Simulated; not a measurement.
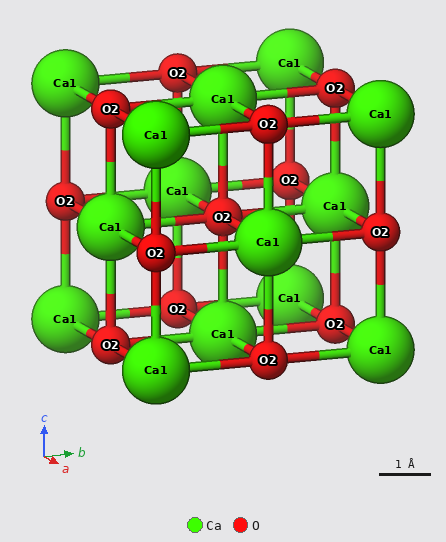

The structure as given in the input (ball-and-stick view of the cell 4 times as large as that of the calculation, set on its symmetry axes, seen slightly off an axis; atoms are numbered from 1 in the order of the input).

## CaO: a failed or faulty run and its cure

System: CaO (2 atoms in the cell).
Method of run 1: DFT, PBE, plane waves, PAW, no spin polarisation.

The structure derives from an entry of the Crystallography Open Database. Some settings of this run were made unusual or wrong on purpose. The geometry comes from this level: r2SCAN. Text and figures count atoms from 1; the logs count them from 0 in places.

## The input, run 1
```yaml
crystal:
  lattice:
    - [0.0, 2.3975473901, 2.3975473901]
    - [2.3975473901, 0.0, 2.3975473901]
    - [2.3975473901, 2.3975473901, 0.0]
  atoms:
    - { symbol: Ca, position: [0.0, 0.0, 0.0] }
    - { symbol: O, position: [0.5, 0.5, 0.5] }
kpoints:
  mp_grid: { grid: [2, 4, 6] }
hamiltonian:
  xc: pbe
scf:
  occupations: { method: fixed }
  n_extra_bands: 4
output:
  forces: true
  stress: true
  eigenvalues: true
```

Command:
```bash
dft run input.yaml --threads 4 --pin off --max-ram 3686MiB --backend cpu --events-out ev --progress --plain --runs-dir out
```

Hardware: 4 threads of Arm Neoverse N1, 98 GiB of memory available, shared host.

## Output, shortened to warnings, some set-up lines, iterations and results (run 1)
```
Warning: crystal.symmetry: narrowed to the stabiliser of the k-point mesh — unitary ops 48 → 4; excluded 44 operations that carry a point of the 2×4×6 mesh (shift [0, 0, 0]) off the mesh (the run samples exactly the mesh kpoints.mp_grid names, as under crystal.symmetry.detect: false, and its converged state has the mesh's symmetry, not the crystal's; ε∞, the Born charges and the force constants …
Basis set: ecut = 420 eV, 537 PW (Γ), exchange–correlation on 48×48×48 points (8 copies of the dense FFT grid, shifted against one another)
Symmetry: 4 space group operations
k-points: 21 of 48
Initial density: superposition of atomic densities (neutral atoms: chi_scale 0, normalization atom), corrected by the library's trained network
[...]
SCF iter   1: F=—  HF=-2387.680753 eV  |F-HF|=—  |Δ(HF+E_count)|=         —  Δρ=3.05e-3  dr2=2.21e-3  ethr=1.77e-3  ⟨swp⟩=4.7  Hψ=1469  notcnv=0  defer=3
SCF iter   2: F=—  HF=-2387.681017 eV  |F-HF|=—  |Δ(HF+E_count)|=   2.64e-4  Δρ=3.28e-3  dr2=2.44e-3  ethr=1.38e-5  ⟨swp⟩=2.0  Hψ=541  notcnv=0  defer=38
SCF iter   3: F=—  HF=-2387.680499 eV  |F-HF|=—  |Δ(HF+E_count)|=   5.18e-4  Δρ=6.83e-4  dr2=5.50e-5  ethr=1.38e-5  ⟨swp⟩=2.0  Hψ=360  notcnv=0  defer=39
SCF iter   4: F=—  HF=-2387.680578 eV  |F-HF|=—  |Δ(HF+E_count)|=   7.96e-5  Δρ=2.95e-4  dr2=2.19e-5  ethr=3.44e-7  ⟨swp⟩=2.5  Hψ=405  notcnv=0  defer=11
SCF iter   5: F=—  HF=-2387.680574 eV  |F-HF|=—  |Δ(HF+E_count)|=   4.46e-6  Δρ=9.83e-5  dr2=2.58e-6  ethr=1.37e-7  ⟨swp⟩=2.0  Hψ=293  notcnv=0  defer=11
SCF iter   6: F=-2387.680573 eV  HF=-2387.680573 eV  |F-HF|=2.83e-8  |Δ(HF+E_count)|=   5.14e-7  Δρ=1.28e-5  dr2=4.31e-8  ethr=6.25e-10  ⟨swp⟩=5.4  Hψ=1499  notcnv=0
SCF 1 converged in 6 iterations: F = -2387.680573 eV  dr2 = 4.31e-8
SCF converged after 6 iterations
Free energy (F): -2387.680573 eV
Harris-Foulkes:  -2387.680573 eV  (|F-HF|=2.83e-8)
Internal energy: -2387.680573 eV  (E = F + TS)
E sigma→0 (E₀):  -2387.680573 eV
Fermi energy:    7.810862 eV
--- Per-component energies (eV) ---
  E_band       = -99.259254
  E_kinetic    = 456.605768
  E_local      = -888.148790  (includes V_loc(G=0)·N_el)
  E_nonlocal   = 111.526802
  E_hartree    = 294.694825
  E_xc         = -213.409739
  E_vxc        = -268.512073  (∫ρ·V_xc dr)
  E_paw        = -1016.358520  (= ΣΔE_a)
  E_vpaw       = -100.118392  (= ΣTr[D̂ρ^β])
  E_aug_tail   = 0.002428  (compensation charges beyond the density's cutoff)
  E_ewald      = -1132.593347
  E_smearing   = -0.000000  (= −TS)
  E_closure    = -0.000000  (closes the sum)
  Σ components = -2387.680573   (vs F -2387.680573, Δ=0.00e0)
--- Forces (eV/Å), atoms counted from 1 ---
  atom   1  Ca     0.00000000     0.00000000     0.00000000
  atom   2  O      0.00000000    -0.00000000    -0.00000000
  max |Σ_I F_I| component: 6.31e-30 eV/Å
--- Stress (GPa, compression-positive) ---
        2.288428      -0.028298       0.028298
       -0.028298       2.665075       0.928929
        0.028298       0.928929       2.665075
  P = ⅓ Tr σ = 2.5395 GPa (25.395 kbar)
```

Diagnose this run and give a change of the input that cures it.

Some settings of this run were drawn to be unusual or wrong. It converged; results that depend on the unusual settings are not reference values. The program warns: the k-point mesh lowers the symmetry that the run can use.

A run of the same system that converges differs from this input as follows (lines with − go, lines with + come):
```diff
-  mp_grid: { grid: [2, 4, 6] }
+  mp_grid: { grid: [6, 6, 6] }
```

## Output, shortened to warnings, some set-up lines, iterations and results (run 2)
```
Basis set: ecut = 420 eV, 537 PW (Γ), exchange–correlation on 48×48×48 points (8 copies of the dense FFT grid, shifted against one another)
Symmetry: 48 space group operations
k-points: 16 of 216
Initial density: superposition of atomic densities (neutral atoms: chi_scale 0, normalization atom), corrected by the library's trained network
[...]
SCF iter   1: F=—  HF=-2387.717714 eV  |F-HF|=—  |Δ(HF+E_count)|=         —  Δρ=8.57e-4  dr2=1.39e-4  ethr=1.77e-3  ⟨swp⟩=4.8  Hψ=1115  notcnv=0  defer=5
SCF iter   2: F=—  HF=-2387.717778 eV  |F-HF|=—  |Δ(HF+E_count)|=   6.47e-5  Δρ=1.48e-3  dr2=5.86e-4  ethr=8.67e-7  ⟨swp⟩=2.1  Hψ=479  notcnv=0  defer=26
SCF iter   3: F=—  HF=-2387.717679 eV  |F-HF|=—  |Δ(HF+E_count)|=   9.89e-5  Δρ=5.40e-4  dr2=8.17e-5  ethr=8.67e-7  ⟨swp⟩=2.0  Hψ=272  notcnv=0  defer=10
SCF iter   4: F=—  HF=-2387.717726 eV  |F-HF|=—  |Δ(HF+E_count)|=   4.70e-5  Δρ=1.97e-4  dr2=9.31e-6  ethr=5.11e-7  ⟨swp⟩=2.0  Hψ=267  notcnv=0  defer=1
SCF iter   5: F=—  HF=-2387.717726 eV  |F-HF|=—  |Δ(HF+E_count)|=   5.71e-7  Δρ=1.25e-4  dr2=4.45e-6  ethr=5.82e-8  ⟨swp⟩=1.0  Hψ=192  notcnv=0  defer=4
SCF iter   6: F=—  HF=-2387.717725 eV  |F-HF|=—  |Δ(HF+E_count)|=   8.16e-7  Δρ=5.77e-5  dr2=9.46e-7  ethr=2.78e-8  ⟨swp⟩=1.4  Hψ=199  notcnv=0  defer=2
SCF iter   7: F=—  HF=-2387.717725 eV  |F-HF|=—  |Δ(HF+E_count)|=   1.92e-7  Δρ=1.93e-5  dr2=1.06e-7  ethr=5.91e-9  ⟨swp⟩=1.9  Hψ=214  notcnv=0  defer=2
SCF iter   8: F=-2387.717725 eV  HF=-2387.717725 eV  |F-HF|=7.37e-9  |Δ(HF+E_count)|=   2.27e-8  Δρ=5.50e-6  dr2=8.57e-9  ethr=6.25e-10  ⟨swp⟩=6.2  Hψ=920  notcnv=0
SCF 1 converged in 8 iterations: F = -2387.717725 eV  dr2 = 8.57e-9
SCF converged after 8 iterations
Free energy (F): -2387.717725 eV
Harris-Foulkes:  -2387.717725 eV  (|F-HF|=7.37e-9)
Internal energy: -2387.717725 eV  (E = F + TS)
E sigma→0 (E₀):  -2387.717725 eV
Fermi energy:    7.772460 eV
--- Per-component energies (eV) ---
  E_band       = -99.480296
  E_kinetic    = 456.485123
  E_local      = -887.906274  (includes V_loc(G=0)·N_el)
  E_nonlocal   = 111.522763
  E_hartree    = 294.499894
  E_xc         = -213.390425
  E_vxc        = -268.488025  (∫ρ·V_xc dr)
  E_paw        = -1016.337884  (= ΣΔE_a)
  E_vpaw       = -100.094528  (= ΣTr[D̂ρ^β])
  E_aug_tail   = 0.002424  (compensation charges beyond the density's cutoff)
  E_ewald      = -1132.593347
  E_smearing   = -0.000000  (= −TS)
  E_closure    = -0.000000  (closes the sum)
  Σ components = -2387.717725   (vs F -2387.717725, Δ=0.00e0)
--- Forces (eV/Å), atoms counted from 1 ---
  atom   1  Ca    -0.00000000     0.00000000     0.00000000
  atom   2  O      0.00000000    -0.00000000     0.00000000
  max |Σ_I F_I| component: 1.87e-29 eV/Å
--- Stress (GPa, compression-positive) ---
        2.463884      -0.000000      -0.000000
       -0.000000       2.463884       0.000000
        0.000000      -0.000000       2.463884
  P = ⅓ Tr σ = 2.4639 GPa (24.639 kbar)
```

## The two runs side by side

| quantity | run 1 | run 2 |
| --- | --- | --- |
| outcome | converged | converged |
| free energy per atom (eV) | −1193.8403 | −1193.8589 |
| gap on the mesh (eV) | 3.62 | 3.65 |
| pressure (GPa) | 2.54 | 2.46 |
| largest force (eV/Å) | 0.000 | 0.000 |
| SCF iterations | 6 | 8 |
| irreducible k-points | 21 | 16 |
| plane waves at Γ | 537 | 537 |
| wall time (shared host) | 0.56 s | 0.56 s |

The free energy of run 2 is 18.6 meV per atom lower, which measures how much it depends on this numerical setting. The gap on the mesh goes from 3.62 to 3.65 eV. The SCF takes 8 iterations against 6. The irreducible k-points go from 21 to 16.
